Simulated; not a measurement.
**Be2C: a relaxation**

Aim: a sound relaxation of Be2C. The structure is shown as the input types it.

Program: an electronic-structure code. Level of theory: DFT, LDA, PAW with the program's default frozen-core files, scalar-relativistic; relaxation of cell and atoms. These are calculated values, not measurements.

### Step 1. The starting structure

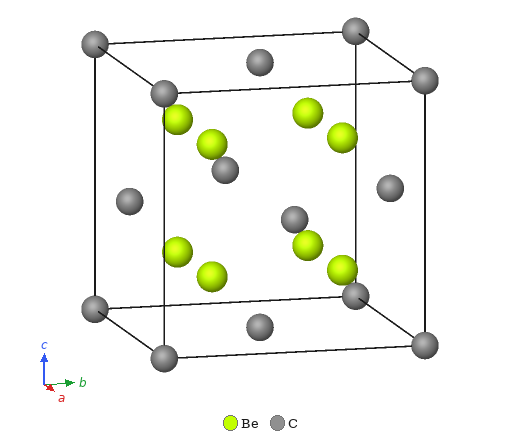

The starting structure, seen slightly off an axis (beryllium green, carbon grey). Atoms on the faces are drawn again on the opposite ones. The cell drawn here is the conventional one.

Structure file:

```cif
data_structure
_symmetry_space_group_name_H-M 'Fm-3m'
_symmetry_Int_Tables_number 225
_cell_length_a 8.1825
_cell_length_b 8.1825
_cell_length_c 8.1825
_cell_angle_alpha 90.000
_cell_angle_beta 90.000
_cell_angle_gamma 90.000
_cell_volume 547.85
loop_
_atom_site_label
_atom_site_type_symbol
_atom_site_symmetry_multiplicity
_atom_site_Wyckoff_symbol
_atom_site_fract_x
_atom_site_fract_y
_atom_site_fract_z
_atom_site_occupancy
Be1 Be 8 c 0.25000 0.75000 0.75000 1
C1 C 4 a 0.00000 0.00000 0.00000 1
```

### Step 2. Input and run

File input.yaml:

```yaml
crystal:
  lattice:
    - [0.0, 4.09125701, 4.09125701]
    - [4.09125701, 0.0, 4.09125701]
    - [4.09125701, 4.09125701, 0.0]
  atoms:
    - { symbol: Be, position: [0.25, 0.25, 0.25] }
    - { symbol: Be, position: [0.75, 0.75, 0.75] }
    - { symbol: C, position: [0.0, 0.0, 0.0] }
kpoints:
  mp_grid: { grid: [10, 10, 10] }
scf:
  occupations: { method: fixed }
  max_iter: 75
hamiltonian:
  xc: lda
  pseudopotentials: { kind: paw }
relax:
  f_tol: 0.002
  max_steps: 80
  cell: {}
output:
  forces: true
  stress: true
```

Started as:

```console
$ dft run input.yaml --threads 2 --pin off --max-ram 6144MiB --backend cpu --events-out ev --progress --plain --runs-dir out
```

Log, cut to the lines that bear on the results:

```text
[...]
Pseudopotentials: kind: paw
Pseudopotential: Be, paw, valence charge 2, recommended cutoff 420 eV (normal), Be.paw
Pseudopotential: C, paw, valence charge 4, recommended cutoff 420 eV (normal), C.paw
Functional definition: SPW92
[...]
Crystal: 3 atoms, lattice volume = 136.962 Å³
Basis set: ecut = 420 eV, 2685 PW (Γ)
Bands: 8, of which v1, the nominal top of the filled ones, is band 4 counted from 1 (3 counted from 0)
Symmetry: 48 space group operations
Space group: Fm-3m (ITA 225), of the structure as read, at distance tolerance 5.2e-5 Å
k-points: 47 of 1000
[...]
SCF iter   1: F=—  HF=-404.024321 eV  |F-HF|=—  |Δ(HF+E_count)|=         —  Δρ=7.05e-3  dr2=2.07e-1  ethr=1.77e-3  ⟨swp⟩=5.2  Hψ=2576  notcnv=0  defer=32
[...]
relax step   1: F+E_penalty+E_count = -404.00522822 eV  Δ(F+E_penalty+E_count) = +0.000e0 eV  max|allowed force component| = 4.626e-18 eV/Å  Δτ_max = 0.0000 Å  P = -6.884 GPa  Ω = 136.962 Å³  (9 SCF iters, dr2 threshold 1.00e-7 eV, accepted)
[...]
relax step   4: F+E_penalty+E_count = -407.65314690 eV  Δ(F+E_penalty+E_count) = -1.457e0 eV  max|allowed force component| = 2.467e-17 eV/Å  Δτ_max = 0.0000 Å  P = -17.292 GPa  Ω = 85.230 Å³  energy of the carried Pulay correction = +1.779e-2 eV  (6 SCF iters, dr2 threshold 3.00e-7 eV, accepted)
[...]
relax step  16: F+E_penalty+E_count = -420.35686162 eV  Δ(F+E_penalty+E_count) = +1.852e-5 eV  max|allowed force component| = 7.710e-17 eV/Å  Δτ_max = 0.0000 Å  P = +0.000 GPa  Ω = 19.441 Å³  stress off target by 2.15e-4 GPa  SCF on the basis re-selected at this cell (its energy is not [...]
SCF converged after 4 iterations
Free energy (F): -420.356862 eV
[...]
E sigma→0 (E₀):  -420.356862 eV
Fermi energy:    9.860064 eV
[...]
--- Forces (eV/Å), atoms counted from 1 ---
  atom   1  Be    -0.00000000    -0.00000000     0.00000000
  atom   2  Be     0.00000000     0.00000000    -0.00000000
  atom   3  C     -0.00000000     0.00000000    -0.00000000
[...]
--- Stress (GPa, compression-positive) ---
        0.000215      -0.000000      -0.000000
        0.000000       0.000215       0.000000
       -0.000000      -0.000000       0.000215
  P = ⅓ Tr σ = 0.0002 GPa (0.002 kbar)
--- Relaxed structure (14 steps of the walk, 14 accepted, 2 SCFs on fresh bases) ---
  F+E_penalty+E_count = -420.35686162 eV   max|allowed force component| = 7.710e-17 eV/Å   (the final SCF, on the basis selected at the relaxed cell)
  cell:  # Å, volume = 19.4406 Å³
    - [-1.4171501175343267e-34, 2.1341585544553063, 2.1341585544553063]
    - [2.1341585544553063, 9.767181706537128e-34, 2.1341585544553063]
    - [2.1341585544553063, 2.1341585544553063, -5.184550373376111e-34]
  atoms:
    - { symbol: Be, position: [0.24999999999999997, 0.24999999999999997, 0.24999999999999997] }
    - { symbol: Be, position: [0.75, 0.75, 0.75] }
    - { symbol: C, position: [-8.593764510250183e-35, 1.2710721206267952e-34, 1.0940838457917879e-34] }
```

Wall time 13 s (2 threads of Intel Xeon Platinum 8488C (Sapphire Rapids), shared host); peak memory 0.45 GiB.

### Step 3. Checking the result

The program finished normally, with warnings (metallic iterate). Convergence says nothing about whether the input makes sense.

Lengths in bohr were typed where ångström are read, so every distance is 1.89 times too long and the bonds are broken. The shortest distance in the input is 3.54 Å, between atoms 1 (Be) and 3 (C).

The cure: convert the lengths to the unit that the input reads.

### Step 4. Second run, to compare

Besides the cure, the input differs in kpoints.mp_grid, scf.occupations, scf.max_iter.

File input.yaml:

```yaml
crystal:
  lattice:
    - [0.0, 2.165, 2.165]
    - [2.165, 0.0, 2.165]
    - [2.165, 2.165, 0.0]
  atoms:
    - { symbol: Be, position: [0.25, 0.25, 0.25] }
    - { symbol: Be, position: [0.75, 0.75, 0.75] }
    - { symbol: C, position: [0.0, 0.0, 0.0] }
kpoints:
  mp_grid: { grid: [12, 12, 12] }
scf:
  occupations: { method: fermi_dirac, width: 0.1 }
hamiltonian:
  xc: lda
  pseudopotentials: { kind: paw }
relax:
  f_tol: 0.002
  max_steps: 80
  cell: {}
output:
  forces: true
  stress: true
```

Started as:

```console
$ dft run input.yaml --threads 2 --pin off --max-ram 6144MiB --backend cpu --events-out ev --progress --plain --runs-dir out
```

The main lines of its log:

```text
[...]
Basis set: ecut = 420 eV, 411 PW (Γ)
[...]
k-points: 72 of 1728
[...]
SCF iter   1: F=—  HF=-420.334249 eV  |F-HF|=—  |Δ(HF+E_count)|=         —  Δρ=4.48e-3  dr2=2.50e-3  ethr=1.77e-3  ⟨swp⟩=5.1  Hψ=4331  notcnv=0
preconditioner: auto → none  [insulator: Δε(μ)=1.161 eV  Ē_g=13.786 eV  σ=0.100 eV  W_gap=0.99  n_scr=0 (ndim 8)  ℏωp=23.3 eV  f_vac=0.000  D(μ)=0.00/eV (n_scr^D=0)  ε∞_Penn≈3.9]
SCF iter   2: F=—  HF=-420.333261 eV  |F-HF|=—  |Δ(HF+E_count)|=   9.87e-4  Δρ=2.24e-3  dr2=3.82e-4  ethr=3.13e-5  ⟨swp⟩=1.0  Hψ=1154  notcnv=0
[...]
relax step   1: F+E_penalty+E_count = -420.33303464 eV  Δ(F+E_penalty+E_count) = +0.000e0 eV  max|allowed force component| = 1.542e-17 eV/Å  Δτ_max = 0.0000 Å  P = -8.654 GPa  Ω = 20.296 Å³  (6 SCF iters, dr2 threshold 1.00e-7 eV, accepted)
[...]
Basis set: ecut = 420 eV, 387 PW (Γ)
[...]
relax step   2: F+E_penalty+E_count = -420.35050229 eV  Δ(F+E_penalty+E_count) = -1.747e-2 eV  max|allowed force component| = 1.033e-16 eV/Å  Δτ_max = 0.0000 Å  P = -4.840 GPa  Ω = 19.904 Å³  energy of the carried Pulay correction = +8.946e-4 eV  (4 SCF iters,
[...]
Basis set: ecut = 420 eV, 339 PW (Γ)
[...]
relax step   3: F+E_penalty+E_count = -420.35853545 eV  Δ(F+E_penalty+E_count) = -8.033e-3 eV  max|allowed force component| = 1.018e-16 eV/Å  Δτ_max = 0.0000 Å  P = +0.269 GPa  Ω = 19.428 Å³  energy of the carried Pulay correction = +2.005e-3 eV  (5 SCF iters,
[...]
relax step   4: F+E_penalty+E_count = -420.35849953 eV  Δ(F+E_penalty+E_count) = +3.592e-5 eV  max|allowed force component| = 8.635e-17 eV/Å  Δτ_max = 0.0000 Å  P = +0.002 GPa  Ω = 19.451 Å³  energy of the carried Pulay correction = +1.949e-3 eV  (3 SCF iters,
[...]
relax step   5: F+E_penalty+E_count = -420.35689476 eV  Δ(F+E_penalty+E_count) = +1.605e-3 eV  max|allowed force component| = 9.560e-17 eV/Å  Δτ_max = 0.0000 Å  P = -0.123 GPa  Ω = 19.451 Å³  stress off target by 1.23e-1 GPa  SCF on the basis re-selected at th
[...]
relax step   6: F+E_penalty+E_count = -420.35692477 eV  Δ(F+E_penalty+E_count) = -3.001e-5 eV  max|allowed force component| = 3.469e-17 eV/Å  Δτ_max = 0.0000 Å  P = -0.000 GPa  Ω = 19.440 Å³  energy of the carried Pulay correction = +2.579e-5 eV  (3 SCF iters,
[...]
SCF iter   3: F=—  HF=-420.356905 eV  |F-HF|=—  |Δ(HF+E_count)|=   1.03e-9  Δρ=1.03e-6  dr2=2.12e-10  ethr=4.81e-11  ⟨swp⟩=2.0  Hψ=792  notcnv=0
SCF iter   4: F=-420.356905 eV  HF=-420.356905 eV  |F-HF|=1.42e-12  |Δ(HF+E_count)|=  6.91e-11  Δρ=1.75e-7  dr2=3.37e-12  ethr=1.00e-12  ⟨swp⟩=5.1  Hψ=2014  notcnv=0
[...]
relax step   7: F+E_penalty+E_count = -420.35690528 eV  Δ(F+E_penalty+E_count) = +1.949e-5 eV  max|allowed force component| = 5.860e-17 eV/Å  Δτ_max = 0.0000 Å  P = -0.001 GPa  Ω = 19.440 Å³  stress off target by 1.02e-3 GPa  SCF on the basis re-selected at th
[...]
SCF converged after 4 iterations
Free energy (F): -420.356905 eV
[...]
E sigma→0 (E₀):  -420.356894 eV
[...]
Fermi energy:    10.500453 eV
[...]
  P = ⅓ Tr σ = -0.0010 GPa (-0.010 kbar)
--- Relaxed structure (5 steps of the walk, 5 accepted, 2 SCFs on fresh bases) ---
[...]
```

Run time: 3.3 s. Hardware: 2 threads of Intel Xeon Platinum 8488C (Sapphire Rapids), shared host; peak memory 0.35 GiB.

| run | ending | energy change | pressure (GPa) | gap (eV) | force (eV/Å) | cycles | time |
| --- | --- | --- | --- | --- | --- | --- | --- |
| first try | converged | 0.0 meV/atom (σ→0) | 0.0 | 1.20 | 0.00 | 91 | 13 s |
| second try | converged | 0 | 0.0 | 1.20 | 0.00 | 30 | 3.3 s |

### Step 5. Summary of results

| quantity | value |
| --- | --- |
| first try | converged |
| setting under test | structure |
| second try | converged |
| energy (zero set by the potentials) | -420.3569 eV |
| pressure | 0.00 GPa |
| gap on the mesh | 1.20 eV |
| largest force | 0.000 eV/Å |

What this shows: Both runs end at the same energy: the doubtful setting did not spoil the result here, but it cost 91 cycles against 30.
